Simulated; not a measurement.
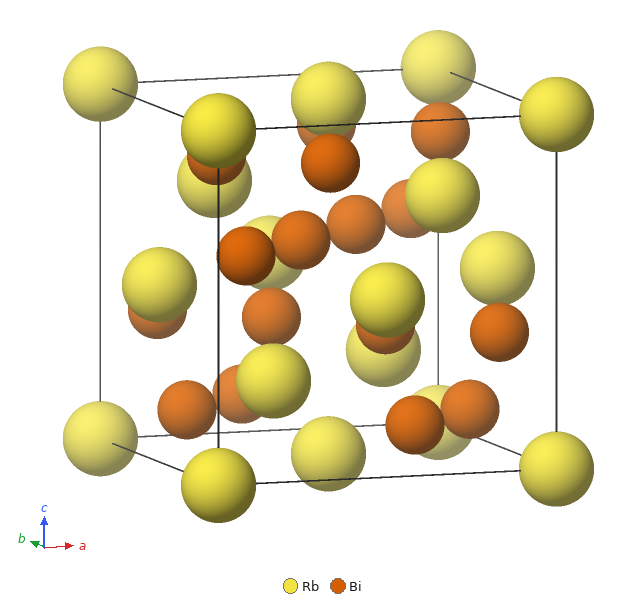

We look at a spheres-only model of the crystal slightly off an axis. Lines trace the edges of the conventional unit cell.

Cell dimensions are a = 9.603 Å, b = 9.603 Å, c = 9.603 Å, α = 90.00°, β = 90.00°, γ = 90.00°.

The composition is RbBi2.

Question: Give the crystal system and centring.

Answer: Face-centred cubic.

Question: Space group?

Answer: Fd-3m (No. 227), with Rb on 8a and Bi on 16d.

Question: What structure family is shown?

Answer: Cubic Laves phase (C15, MgCu₂ type).

It goes back to a structure listed in the Materials Project. Earlier steps of the study may have refined or changed the cell and positions. The program was used for an electronic-structure calculation on it.

Time and hardware: the PBE single point behind this (6 atoms in its input) needed 7.3 s (wall time) on one thread of Intel Xeon Platinum 8259CL (Skylake/Cascade Lake), with a peak memory of 0.51 GiB. The host was shared, and the program was a development build.
